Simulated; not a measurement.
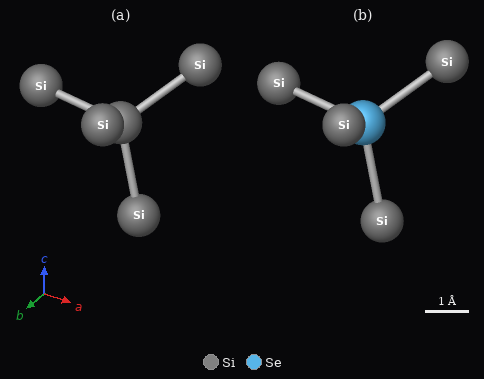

Left: perfect Si. Right: the same region with one point defect, after relaxing the atoms in a supercell of 32 sites. The picture is a ball-and-stick view of the atoms within 3.8 Å of one point, seen from a free direction.

These are results of DFT PBEsol, scalar-relativistic, plane waves, PAW, not measurements. Settings: plane-wave cutoff 420 eV; k-point mesh 3 × 3 × 3; occupations gaussian; smearing width 0.02 eV; no spin polarisation. The cell is small and the k-mesh coarse, so the numbers are rough. A uniform background neutralises the charged cell. The axes drawn are those of the host's conventional cell.

Q: What kind of defect was made?

A: A silicon atom is replaced by selenium.

The charge state of the cell is +2.

Q: How does the lattice respond?

A: In the host the Si atom has 4 Si at 2.35 Å; the Se atom ends with 4 Si at 2.49 Å. Of the host's atoms, a silicon atom moves furthest from its site, by 0.14 Å.

Wall time of the runs with 32 atoms in the input, where recorded: PBEsol single point, 8.7 s; PBEsol relaxation, 2.6 min. They ran on 4 threads of Arm Neoverse V1. Each time covers all that its run computed. The machines were shared, so the times are rough. The program was a development build.
